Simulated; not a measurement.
The cell of CdBr2 (R-3m, No. 166). Source of the atomic positions: coordinates from a relaxation with DFT PBE+D3(BJ), scalar-relativistic, plane waves, PAW.

```cif
data_structure
_symmetry_space_group_name_H-M 'P 1'
_symmetry_Int_Tables_number 1
_cell_length_a 4.0007
_cell_length_b 4.0007
_cell_length_c 18.8981
_cell_angle_alpha 90.000
_cell_angle_beta 90.000
_cell_angle_gamma 120.000
_cell_volume 261.96
loop_
_atom_site_label
_atom_site_type_symbol
_atom_site_fract_x
_atom_site_fract_y
_atom_site_fract_z
_atom_site_occupancy
Cd1 Cd 0.00000 0.00000 0.00000 1
Br1 Br 0.33333 0.66667 0.91668 1
Br2 Br 0.00000 0.00000 0.74998 1
Cd2 Cd 0.66667 0.33333 0.33333 1
Br3 Br 0.00000 0.00000 0.25002 1
Br4 Br 0.66667 0.33333 0.08332 1
Cd3 Cd 0.33333 0.66667 0.66667 1
Br5 Br 0.66667 0.33333 0.58335 1
Br6 Br 0.33333 0.66667 0.41665 1
```

### Take as void every point where the procrystal density (the sum of the densities of spherically averaged neutral Hartree-Fock atoms) is below 0.002 e/bohr³. From Rb on the atoms have core potentials, so only their outer electrons count. What do the voids look like?

The voids take about 2.4 % of the cell (6.3 Å³ of 262.0 Å³) and are bounded by about 26 Å² of surface per cell. They are isolated pockets that do not connect across cells.

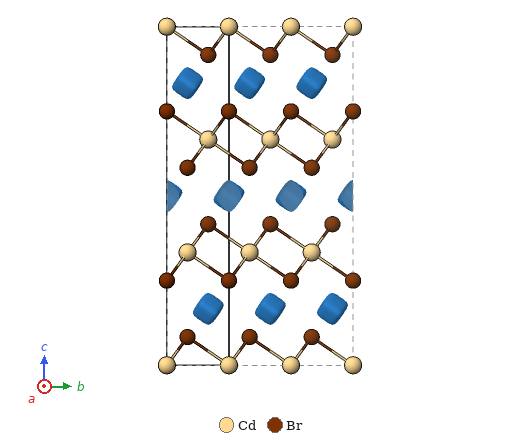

The voids drawn in 3×3×1 cells, view along the a axis. Pale faces close the region where the drawn box cuts it.

Cost: a run of the PBE+D3(BJ) cell relaxation behind this (3 atoms in its input) took 4.5 s of wall time on 2 threads of Intel Xeon 6975P-C (Granite Rapids), with a peak memory of 0.42 GiB. Launch command: `dft run input.yaml --threads 2 --pin off --max-ram 6144MiB --backend cpu --events-out ev --progress --plain --runs-dir out`. The host was shared with other jobs. The program was a development build.
